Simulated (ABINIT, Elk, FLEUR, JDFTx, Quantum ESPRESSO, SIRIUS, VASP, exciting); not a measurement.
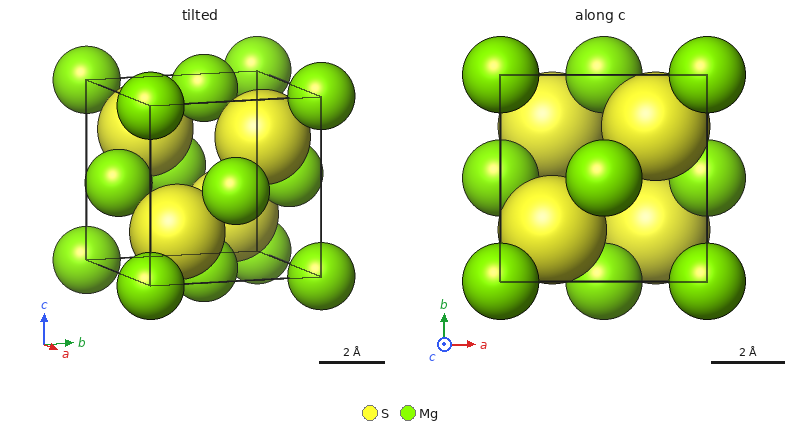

MgS, zinc blende type, space group F-43m (No. 216), a = 5.666 Å, b = 5.666 Å, c = 5.666 Å, α = 90.00°, β = 90.00°, γ = 90.00° (22.74 Å³/atom). An orthographic space-filling view of the structure, slightly off an axis and along the c axis. The lines enclose the conventional unit cell; boundary atoms appear with their images. The cell is a structure listed in the Materials Project. It needn't be the stable form of this composition.

The cell was scaled uniformly, at fixed shape and fractional positions, in eight programs or potential sets. Alike in all runs: functional PBE; k mesh 8 × 8 × 8 on the run's cell of 2 atoms; occupations fermi-dirac, width 0.05 eV; no spin polarisation; no spin-orbit coupling.

Energies from Quantum ESPRESSO (SSSP 1.3 efficiency):

| volume (Å³/atom) | E − E(lowest point) (meV/atom) |
| --- | --- |
| 21.376 | 23.95 |
| 21.831 | 12.17 |
| 22.285 | 4.52 |
| 22.740 | 0.58 |
| 23.195 | 0.00 |
| 23.650 | 2.46 |
| 24.105 | 7.68 |

Q: What equilibrium volume and bulk modulus do these points give?

A: V0 = 23.05 Å³/atom (a0 = 5.692 Å), B0 = 56.0 GPa and B0′ = 4.1. V0 lies 1.4 % above the volume of the cell as given.

The same fit in all programs:

| program | V0 (Å³/atom) | a0 (Å) | B0 (GPa) | B0′ |
| --- | --- | --- | --- | --- |
| Quantum ESPRESSO (SSSP 1.3 efficiency) | 23.05 | 5.692 | 56.0 | 4.1 |
| ABINIT (JTH PAW PBE v2.0) | 23.14 | 5.699 | 55.2 | 3.6 |
| Elk (all-electron) | 23.12 | 5.698 | 55.1 | 4.1 |
| SIRIUS (PseudoDojo 0.4.1 standard) | 23.14 | 5.699 | 55.1 | 4.1 |
| exciting (all-electron) | ? | ? | ? | ? |
| FLEUR (all-electron) | 23.12 | 5.698 | 55.1 | 4.1 |
| JDFTx (PseudoDojo 0.5 standard) | 23.14 | 5.699 | 55.1 | 4.1 |
| VASP (PBE potentials, release 64 S, Mg) | 23.07 | 5.693 | 55.7 | 4.1 |

Q: Estimate the row of exciting (all-electron).

A: V0 = 23.14 Å³/atom, a0 = 5.699 Å, B0 = 55.4 GPa and B0′ = 3.8. The other rows span 23.05 to 23.14 Å³/atom and 55.1 to 56.0 GPa.

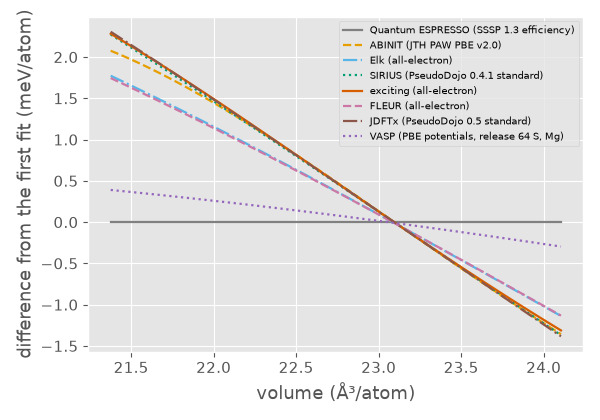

Each fitted curve, counted from its own minimum, less that of Quantum ESPRESSO (SSSP 1.3 efficiency). With one functional throughout, the spread comes from potentials, basis sets and numerical settings; B0′ is uncertain by a few tenths over so narrow a range.

Wall times with 2 atoms in the input, where recorded: PBE equation of state in Quantum ESPRESSO, 83 s on one thread, on Intel Xeon processors. The hosts were shared with other jobs. Quantum ESPRESSO was version 7.5.
